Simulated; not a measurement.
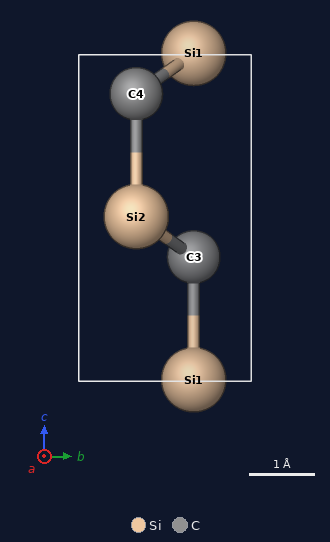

The structure as given in the input (ball-and-stick view of the cell of the calculation, along the a axis; atoms are numbered from 1 in the order of the input). An atom can appear more than once, as a periodic image.

# Single-point calculation of SiC

The run: single-point calculation of SiC (P6₃mc, 4 atoms in the cell). Method and program: DFT, r2SCAN, plane waves, PAW, spin-polarised.

The structure derives from an entry of the Crystallography Open Database. Some settings of this run were made unusual or wrong on purpose. Figures and captions count atoms from 1; the log counts them from 0 in places.

### Input
```yaml
crystal:
  lattice:
    - [3.075527879769, 0.0, 0.0]
    - [-1.537763939884, 2.663485273927, 0.0]
    - [0.0, 0.0, 5.0473895487]
  atoms:
    - { symbol: Si, position: [0.3333333333333, 0.6666666666667, 0.0045711878] }
    - { symbol: Si, position: [0.6666666666667, 0.3333333333333, 0.5045711878] }
    - { symbol: C, position: [0.3333333333333, 0.6666666666667, 0.3804288122] }
    - { symbol: C, position: [0.6666666666667, 0.3333333333333, 0.8804288122] }
basis:
  ecutwfc: 500
  ecutrho_ratio: 4
kpoints:
  mp_grid: { grid: [8, 8, 6] }
hamiltonian:
  xc: r2scan
scf:
  occupations: { method: gaussian, width: 0.05 }
  max_iter: 80
output:
  forces: true
  stress: true
magnetization:
  spin_polarized: true
  initial_magnetization: 1
```

Machine: 4 threads of Arm Neoverse V2, 24 GiB of memory available, shared host.

Command:
```bash
dft run input.yaml --threads 4 --pin off --max-ram 7168MiB --backend cpu --events-out ev --progress --plain --runs-dir out
```

### What the program printed
```
Engine: dft, aarch64-unknown-linux-gnu
Pseudopotentials: kind: paw
Pseudopotential: Si, paw, valence charge 4, recommended cutoff 500 eV (meta_gga), Si.paw
Pseudopotential: C, paw, valence charge 4, recommended cutoff 500 eV (meta_gga), C.paw
Functional definition: r2SCAN
  parameter k0 = 0.174
  parameter k1 = 0.065
  parameter a1 = 4.9479
  exchange = r2scan_x(k0 = k0, k1 = k1, a1 = a1)
  correlation = r2scan_c
Crystal: 4 atoms, lattice volume = 41.346 Å³
Basis set: ecut = 500 eV, 1099 PW (Γ), exchange–correlation on 96×96×160 points (64 copies of the dense FFT grid, shifted against one another)
Bands: 13, of which v1, the nominal top of the filled ones, is band 8 counted from 1 (7 counted from 0)
Symmetry: 12 space group operations
Space group: P63mc (ITA 186), of the structure as read, at distance tolerance 3.5e-5 Å
Magnetic group: BNS 186.203 (UNI 1433), of the structure as read, at distance tolerance 3.5e-5 Å
k-points: 40 of 384 (time reversal used)
Non-local potential: Si, projectors of the file, l = 0: 2, l = 1: 2, l = 2: 2
Non-local potential: C, projectors of the file, l = 0: 2, l = 1: 2, l = 2: 1
PAW form: soft (Blöchl's): semilocal exchange-correlation on the pseudo side does not see the compensation charge
PAW frozen core: Si, regenerated for the run's functional (the file was generated under x = pbe(κ = 0.804, μ = 0.2195149727645171), c = pbe(β = 0.06672455060314922))
PAW frozen core: C, regenerated for the run's functional (the file was generated under x = pbe(κ = 0.804, μ = 0.2195149727645171), c = pbe(β = 0.06672455060314922))
PAW one-centre angular grid: Si, 302 points (default); XC on 160 Gauss nodes
PAW one-centre angular grid: C, 302 points (default); XC on 239 of its mesh's 2573 points in the sphere
Initial density: superposition of atomic densities (chi_scale 0.1, normalization cell)
Starting moments: Σ|m| = 1 μB on 4 of 4 sites
Initial wavefunctions: pseudopotential atomic-orbital guess
Functional: x = r2scan, c = r2scan; τ floored in thin density (d = 2e-4 eV/Å³)
SCF iter   1: F=—  HF=-1782.347651 eV  |F-HF|=—  |Δ(HF+E_count)|=         —  Δρ=6.59e-2 (↑6.59e-2 ↓6.26e-2)  dr2=8.24e0  dr2_τ=2.43e-1  dr2_m=5.37e-3  M=1.000 μB ∫|m|=1.000 μB  β_m=1.00  ethr=3.10e-3  ⟨swp⟩=6.0  Hψ=6741  notcnv=0
preconditioner: auto → none  [metal: Δε(μ)=0.022 eV  Ē_g=13.667 eV  σ=0.050 eV  W_gap=0.24  n_scr=2 (ndim 8)  ℏωp=23.1 eV  f_vac=0.000  D(μ)=1.69/eV (n_scr^D=22)  sad-step TF]
SCF iter   2: F=—  HF=-1783.659728 eV  |F-HF|=—  |Δ(HF+E_count)|=         —  Δρ=5.72e-2 (↑4.63e-2 ↓5.72e-2)  dr2=5.18e0  dr2_τ=1.54e-2  dr2_m=6.58e-2  M=0.000 μB ∫|m|=0.078 μB  β_m=0.30  ethr=3.10e-3  ⟨swp⟩=2.2  Hψ=2632  notcnv=0  defer=78
Mixer restart at iter 2: flushing history
SCF iter   3: F=—  HF=-1782.557879 eV  |F-HF|=—  |Δ(HF+E_count)|=    1.10e0  Δρ=2.83e-2 (↑2.22e-2 ↓2.83e-2)  dr2=9.09e-1  dr2_τ=1.66e-2  dr2_m=3.59e-2  M=0.000 μB ∫|m|=0.052 μB  β_m=0.30  ethr=3.10e-3  ⟨swp⟩=2.9  Hψ=2109  notcnv=0  defer=79  κ⁻¹=1.0e0(r=1)
SCF iter   4: F=—  HF=-1782.579848 eV  |F-HF|=—  |Δ(HF+E_count)|=   2.20e-2  Δρ=1.40e-2 (↑1.40e-2 ↓1.29e-2)  dr2=1.16e-1  dr2_τ=4.07e-3  dr2_m=1.79e-2  M=0.000 μB ∫|m|=0.038 μB  β_m=0.30  ethr=3.10e-3  ⟨swp⟩=2.7  Hψ=2388  notcnv=0  defer=82  κ⁻¹=7.9e-3(r=2)
SCF iter   5: F=—  HF=-1782.635029 eV  |F-HF|=—  |Δ(HF+E_count)|=   5.52e-2  Δρ=5.18e-3 (↑5.18e-3 ↓4.41e-3)  dr2=9.10e-4  dr2_τ=2.88e-5  dr2_m=8.44e-3  M=0.000 μB ∫|m|=0.028 μB  β_m=0.30  ethr=7.23e-4  ⟨swp⟩=3.0  Hψ=1943  notcnv=0  defer=82  κ⁻¹=4.5e-5(r=3)
SCF iter   6: F=—  HF=-1782.642671 eV  |F-HF|=—  |Δ(HF+E_count)|=   7.64e-3  Δρ=3.60e-3 (↑3.60e-3 ↓3.20e-3)  dr2=4.06e-4  dr2_τ=1.25e-5  dr2_m=4.23e-3  M=0.000 μB ∫|m|=0.022 μB  β_m=0.30  ethr=5.69e-6  ⟨swp⟩=2.6  Hψ=1656  notcnv=0  defer=82  κ⁻¹=9.0e-6(r=4)
SCF iter   7: F=—  HF=-1782.646739 eV  |F-HF|=—  |Δ(HF+E_count)|=   4.07e-3  Δρ=2.38e-3 (↑2.38e-3 ↓2.36e-3)  dr2=7.86e-6  dr2_τ=5.25e-6  dr2_m=2.12e-3  M=0.000 μB ∫|m|=0.017 μB  β_m=0.30  ethr=2.53e-6  ⟨swp⟩=2.3  Hψ=1642  notcnv=0  defer=82
Mixer restart at iter 7: flushing history
spin-set hold released at iteration 7 (site moments contracting): the magnetisation degrees of freedom join the quasi-Newton model from the next iteration; the mixer history was flushed
SCF iter   8: F=—  HF=-1782.648701 eV  |F-HF|=—  |Δ(HF+E_count)|=   1.96e-3  Δρ=1.68e-3 (↑1.68e-3 ↓1.68e-3)  dr2=3.06e-6  dr2_τ=2.81e-6  dr2_m=1.07e-3  M=0.000 μB ∫|m|=0.013 μB  β_m=0.30  ethr=4.91e-8  ⟨swp⟩=2.5  Hψ=1884  notcnv=0  defer=82  κ⁻¹=1.0e0(r=1)
SCF iter   9: F=—  HF=-1782.650784 eV  |F-HF|=—  |Δ(HF+E_count)|=   2.08e-3  Δρ=1.55e-4 (↑1.51e-4 ↓1.55e-4)  dr2=3.33e-7  dr2_τ=1.07e-7  dr2_m=8.82e-6  M=0.000 μB ∫|m|=0.004 μB  β_m=0.30  ethr=1.91e-8  ⟨swp⟩=3.1  Hψ=2258  notcnv=0  defer=82  κ⁻¹=3.7e-4(r=2)
SCF iter  10: F=—  HF=-1782.650808 eV  |F-HF|=—  |Δ(HF+E_count)|=   2.36e-5  Δρ=8.76e-5 (↑8.76e-5 ↓8.19e-5)  dr2=2.15e-8  dr2_τ=2.80e-8  dr2_m=2.72e-6  M=0.000 μB ∫|m|=0.002 μB  β_m=0.30  ethr=6.25e-10  ⟨swp⟩=5.3  Hψ=3953  notcnv=0  κ⁻¹=1.4e-4(r=3)
SCF iter  11: F=—  HF=-1782.650818 eV  |F-HF|=—  |Δ(HF+E_count)|=   9.71e-6  Δρ=1.83e-5 (↑1.83e-5 ↓1.24e-5)  dr2=5.65e-8  dr2_τ=7.59e-10  dr2_m=8.08e-8  M=0.000 μB ∫|m|=0.001 μB  β_m=0.30  ethr=1.34e-10  ⟨swp⟩=5.3  Hψ=3972  notcnv=0  κ⁻¹=3.2e-5(r=4)
SCF iter  12: F=—  HF=-1782.650818 eV  |F-HF|=—  |Δ(HF+E_count)|=   2.00e-7  Δρ=7.98e-6 (↑7.68e-6 ↓7.98e-6)  dr2=1.78e-9  dr2_τ=1.76e-10  dr2_m=2.28e-8  M=0.000 μB ∫|m|=0.000 μB  β_m=0.30  ethr=1.34e-10  ⟨swp⟩=4.4  Hψ=3363  notcnv=0  κ⁻¹=2.9e-6(r=5)
SCF iter  13: F=—  HF=-1782.650818 eV  |F-HF|=—  |Δ(HF+E_count)|=   9.06e-8  Δρ=4.57e-6 (↑4.57e-6 ↓4.52e-6)  dr2=2.44e-11  dr2_τ=6.24e-11  dr2_m=7.81e-9  M=0.000 μB ∫|m|=0.000 μB  β_m=0.30  ethr=1.11e-11  ⟨swp⟩=4.0  Hψ=3102  notcnv=0  κ⁻¹=1.6e-6(r=6)
SCF iter  14: F=—  HF=-1782.650818 eV  |F-HF|=—  |Δ(HF+E_count)|=   4.40e-8  Δρ=1.40e-6 (↑1.35e-6 ↓1.40e-6)  dr2=4.21e-10  dr2_τ=5.36e-12  dr2_m=6.20e-10  M=0.000 μB ∫|m|=0.000 μB  β_m=0.30  ethr=1.00e-12  ⟨swp⟩=4.0  Hψ=3132  notcnv=0  κ⁻¹=1.4e-7(r=7)
SCF iter  15: F=—  HF=-1782.650818 eV  |F-HF|=—  |Δ(HF+E_count)|=   2.89e-9  Δρ=4.38e-7 (↑4.38e-7 ↓3.99e-7)  dr2=8.16e-12  dr2_τ=1.02e-12  dr2_m=6.43e-11  M=0.000 μB ∫|m|=0.000 μB  β_m=0.30  ethr=1.00e-12  ⟨swp⟩=3.0  Hψ=2640  notcnv=0  κ⁻¹=2.6e-9(r=8)
SCF iter  16: F=—  HF=-1782.650818 eV  |F-HF|=—  |Δ(HF+E_count)|=  1.78e-10  Δρ=2.35e-7 (↑1.93e-7 ↓2.35e-7)  dr2=3.90e-12  dr2_τ=2.71e-13  dr2_m=1.68e-11  M=0.000 μB ∫|m|=0.000 μB  β_m=0.30  ethr=1.00e-12  ⟨swp⟩=2.0  Hψ=2003  notcnv=0  κ⁻¹=1.9e-9(r=8)
SCF iter  17: F=-1782.650818 eV  HF=-1782.650818 eV  |F-HF|=2.73e-12  |Δ(HF+E_count)|=  6.80e-11  Δρ=6.73e-8 (↑6.09e-8 ↓6.73e-8)  dr2=5.45e-13  dr2_τ=1.58e-14  dr2_m=1.45e-12  M=0.000 μB ∫|m|=0.000 μB  ethr=1.00e-12  ⟨swp⟩=2.0  Hψ=2000  notcnv=0
SCF 1 converged in 17 iterations: F = -1782.650818 eV  dr2 = 5.45e-13
  greatest PAW one-centre occupation: 0.659 electrons in one spin orbital (limit 2), on the C atom at site 3 (counted from 0), in its partial waves of l = 0
```

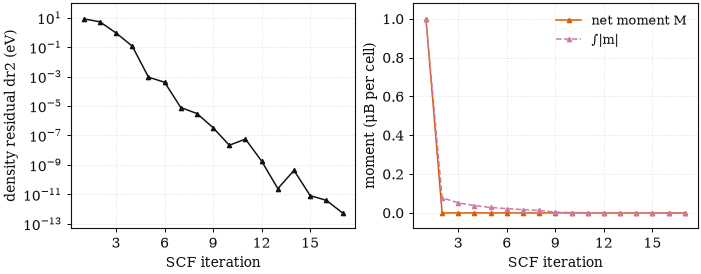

Convergence of the self-consistent field: density residual dr2 and magnetic moment against the SCF iteration. The residual falls unevenly and jumps up by a factor of two or more 2 times on the way down. The net moment goes from 1.0 to 0.0 μB per cell, and ∫|m| falls to zero.

```
WARN: the starting moments were not kept: the SCF closed with an absolute magnetisation of 2.1e-6 μB, where they sum to 1 μB in size (4 sites). That is at most 0.1 of that sum. Measured as dr2_m measures the in/out step, that magnetisation stands 4.6e-13 eV from none, at or under the dr2_threshold of 1.0e-7 eV: it is no larger than a step whose dr2_m would equal this threshold. The system may hold no moment; this SCF shows only that its start led to no more than that. To try another start: raise the starting moments (crystal.atoms[].spin, magnetization.per_species, magnetization.initial_magnetization, or on a non-collinear deck that types none of these the spinor_matrix: blocks that start its atoms; where the total moment is fixed, keep their sum and leave initial_magnetization as it is; typed ones take the place of any that the run laid by itself, positive ones on a crystal's lanthanoids without a Hubbard term where scf.initial_density.shell_occupations: [] is typed) or, if the notice of its spin-set hold's release reads "site moments contracting" or "site moments show no strong build", lengthen the hold (scf.mixing.spin_hold: { on: { confirm: 4 } }). Each may lead to a state that holds a moment. A second SCF, from the converged charge density, with the starting moments and any scf.initial_density.shell_occupations laid on it anew, would have followed, and was not run: the deck does not ask for one (magnetization.retry_lost_moments is false, the default). To let it run, set magnetization.retry_lost_moments: true and run the deck again, where that key's refused combinations let it; where memory then withholds it, that run's warning says so.
this state was not tested for a lower state beside it, because the mixer in use, unlike msr1, does not test its closes by its own steps (another_mixer; see scf.mixing.algorithm and scf.lower_state_search)
SCF converged after 17 iterations
Magnetization: 0.0000 μB (8.0000 up, 8.0000 down)
Absolute magnetization: 0.0000 μB (∫|ρ↑−ρ↓|, with the PAW one-centre terms)
Spin contamination: 0.0000 ħ² per cell (⟨S²⟩ above its minimum at these occupations)
Per-site moments (μB) at R_I (Å): [(-4.2590437692824614e-8, 0.7767253912511094), (-4.259043772808751e-8, 0.7767253912511093), (2.0929602240039327e-7, 0.7767253912511093), (2.0929602237249616e-7, 0.7767253912511094)]
Free energy (F): -1782.650818 eV
Harris-Foulkes:  -1782.650818 eV  (|F-HF|=2.73e-12)
Internal energy: -1782.650818 eV  (E = F + TS)
E sigma→0 (E₀):  -1782.650818 eV
Fermi energy:    10.980475 eV
--- Per-component energies (eV) ---
  E_band       = 51.185498
  E_kinetic    = 272.236073
  E_local      = -208.972118  (includes V_loc(G=0)·N_el)
  E_nonlocal   = 100.680427
  E_hartree    = 65.876881
  E_xc         = -202.784941
  E_vxc        = -237.379950  (∫ρ·V_xc dr)
  E_paw        = -1240.570025  (= ΣΔE_a)
  E_vpaw       = -18.274989  (= ΣTr[D̂ρ^β])
  E_aug_tail   = 0.000016  (compensation charges beyond the density's cutoff)
  E_vtau       = 11.142270  (kinetic-family band-sum trace: ∫τ·v_τ [+ j·A + Jᵃ·Aᵃ] dr)
  E_ewald      = -568.914719
  E_core_change = -0.202413  (= ΣΔE_core)
  E_smearing   = -0.000000  (= −TS)
  E_closure    = 0.000000  (closes the sum)
  Σ components = -1782.650818   (vs F -1782.650818, Δ=0.00e0)
--- Forces (eV/Å), atoms counted from 1 ---
  atom   1  Si     0.00000000    -0.00000000     0.00240451
  atom   2  Si    -0.00000000     0.00000000     0.00240451
  atom   3  C      0.00000000    -0.00000000    -0.00240120
  atom   4  C     -0.00000000     0.00000000    -0.00240120
  max |Σ_I F_I| component: 6.61e-6 eV/Å
--- Stress (GPa, compression-positive) ---
       -0.020539       0.000000       0.000000
        0.000000      -0.020539      -0.000000
        0.000000      -0.000000       0.065273
  P = ⅓ Tr σ = 0.0081 GPa (0.081 kbar)
```

### Outcome

```json
{"quantity": "outcome", "value": "converged"}
{"quantity": "space group (tolerance 0.01 Å)", "value": "P6₃mc (186)"}
{"quantity": "electrons treated", "value": "16"}
{"quantity": "free energy", "value": "−1782.6508 eV"}
{"quantity": "Fermi energy", "value": "10.980 eV"}
{"quantity": "net moment of the cell", "value": "0.00 μB"}
{"quantity": "integrated absolute moment", "value": "0.00 μB"}
{"quantity": "pressure", "value": "0.01 GPa"}
{"quantity": "largest force (length of the vector)", "value": "0.002 eV/Å"}
{"quantity": "wall time", "value": "4.6 s (CPU time 17 s)"}
{"quantity": "peak memory", "value": "0.45 GiB"}
```

### Remarks

This input holds a deliberate fault: a spin that needn't suit the system (`magnetization`). It hardly changed the energy here: the run converged to that of the sound run within 1 meV per atom. The program warns: starting moments were lost or changed; no lower state was ruled out.
